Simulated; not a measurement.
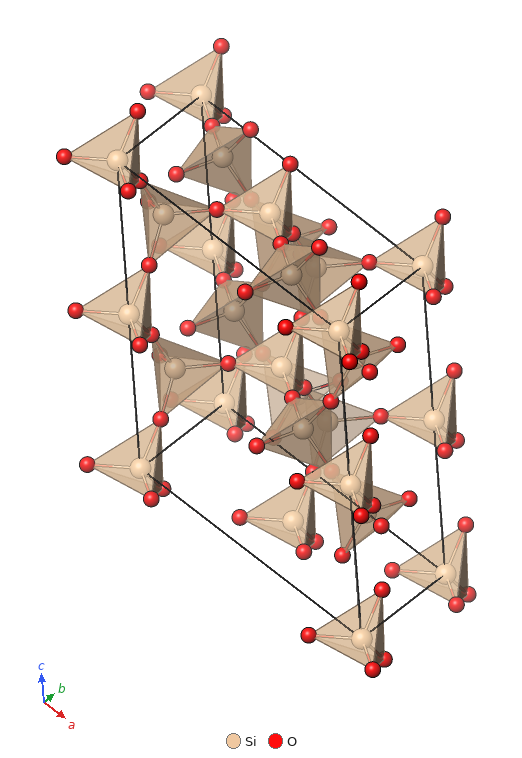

A polyhedral rendering, viewed slightly off an axis. The wireframe shows the cell (the run's own, in a reduced setting). Some neighbours outside the box are added.

Edges and angles: a = 9.970 Å, b = 9.970 Å, c = 10.374 Å, α = 105.33°, β = 105.33°, γ = 116.20°.

The composition is Si$_{16}$O$_{31}$.

**What lies around O?**

Two Si at about 1.6 Å.

**In how many dimensions do the bonds extend?**

The bonds build a three-dimensional framework.

It goes back to a structure listed in the Materials Project, repeated into a supercell with a point defect put in. Earlier steps of the study may have refined or changed the cell and positions. A calculation with the program used it as input.

At this level of theory the cell isn't at rest (force components up to 2.1 eV/Å), so its distances can differ from those at equilibrium, the more so the softer the solid.

The run behind this (47 atoms in its input) took 6.8 min on 4 threads of Arm Neoverse N1, with a peak memory of 3.9 GiB. The host was shared with other jobs. The program was a development build.
